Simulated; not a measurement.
```
W S
1.0
     3.13593    0.00000    0.00000
    -1.56796    2.71579    0.00000
     0.00000    0.00000   18.25518
W S
3 6
Direct
  0.66667 0.33333 0.17736
  0.66667 0.33333 0.82264
  0.00000 0.00000 0.50001
  0.66667 0.33333 0.41357
  0.00000 0.00000 0.09085
  0.00000 0.00000 0.73616
  0.66667 0.33333 0.58645
  0.00000 0.00000 0.26384
  0.00000 0.00000 0.90915
```

Space group P-6m2; a structure from a database of computed crystals, not necessarily the ambient phase.

All numbers below come from an electronic-structure code, Kohn-Sham DFT of a periodic cell, revPBE with D3(BJ), built-in PAW.

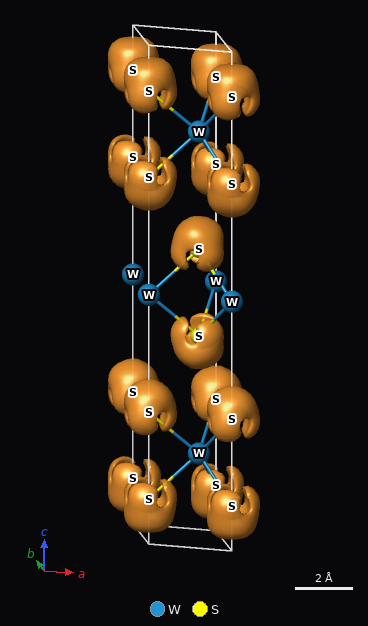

WS2. Isosurface of the ELF at 0.8 (orange), seen slightly off an axis. Only the valence region is drawn (cores and ρ < 0.01 e/Å³ removed). Sticks mark near contacts.

**Where are the electrons localised?**

At this value the surface marks out six regions wrapped around S (the valence shell of each), counted in one cell of 9 atoms. Any copies at cell faces, edges or corners count once. Along the contacts the grid gives the following. W–S (2.40 Å): the ELF peaks at about 0.85 in the valence shell of S, 0.8 Å from its nucleus, and is about 0.50 at the midpoint.

Time and hardware: the revPBE+D3(BJ) cell relaxation behind this (9 atoms in its input) took 2 min on 4 threads of Arm Neoverse V2, with a peak memory of 0.73 GiB. The command was `dft run input.yaml --threads 4 --pin off --max-ram 11264MiB --backend cpu --events-out ev --progress --plain --runs-dir out`. The host was shared with other jobs. The program was a development build.
